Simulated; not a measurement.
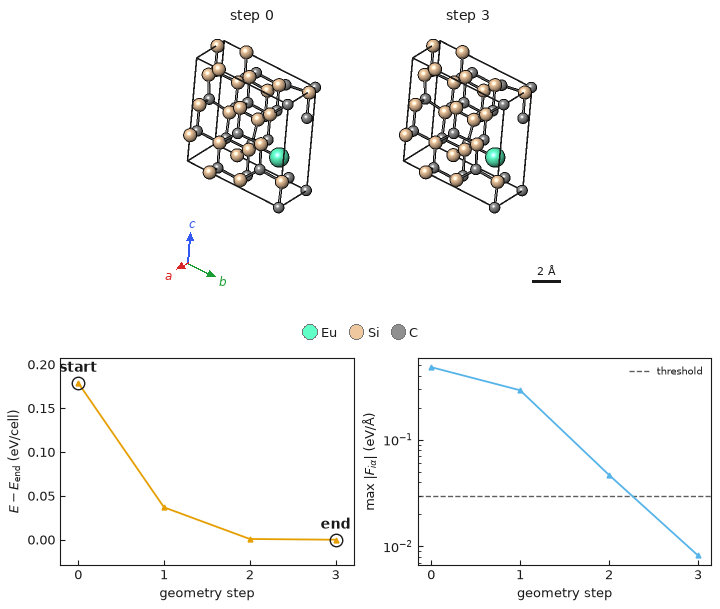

First and last geometry of a relaxation of a defect cell of composition EuSi$_{15}$C$_{16}$ (cell charge −2), with the history of the run. The picture is a ball-and-stick view of the cell of the calculation, seen slightly off an axis.

The calculation used an electronic-structure code, DFT PBE+U, scalar-relativistic, plane waves, PAW. (plane-wave cutoff 420 eV; k-point mesh 2 × 2 × 2; occupations gaussian; smearing width 0.02 eV; mesh shifted by (0.5, 0.5, 0.5); U Eu 6.0 eV; collinear spin; atoms relaxed in a fixed cell; force threshold 0.03 eV/Å; at most 40 steps)

Did the run converge, and what did it change?

Answer. It converged. Over 3 geometry steps the energy falls by 0.179 eV per cell of the calculation. Largest force component: 0.48 eV/Å at the start, 0.0082 eV/Å at the end. The largest moves, 0.033 Å, are those of C atoms. Largest moves by element: C 0.033 Å, Si 0.022 Å. Eu stays in place. The lattice vectors keep their values. Among the contacts that change: C–Eu 2.238 → 2.271 Å, C–Si 1.835 → 1.807 Å, C–Si 1.905 → 1.917 Å, C–Si 1.867 → 1.858 Å.

| step | E − E(0), meV/atom | largest force component, eV/Å |
| --- | --- | --- |
| 0 | 0.00 | 0.4805 |
| 1 | -4.44 | 0.2919 |
| 2 | -5.57 | 0.0468 |
| 3 | -5.59 | 0.0082 |

Limits of the set-up: the periodic images lie only 7.6 Å apart, so the values are limited by the cell's size; the cell is charged, on a uniform background, and energies carry no finite-size correction.

The PBE+U relaxation behind this (32 atoms in its input) took 28 s (wall time) on 8 threads of Arm Neoverse V1, with a peak memory of 1.1 GiB. Launch command: `dft run input.yaml --threads 8 --pin off --max-ram 16384MiB --backend cpu --events-out ev --progress --plain --runs-dir out`. The host was shared, and the program was a development build.
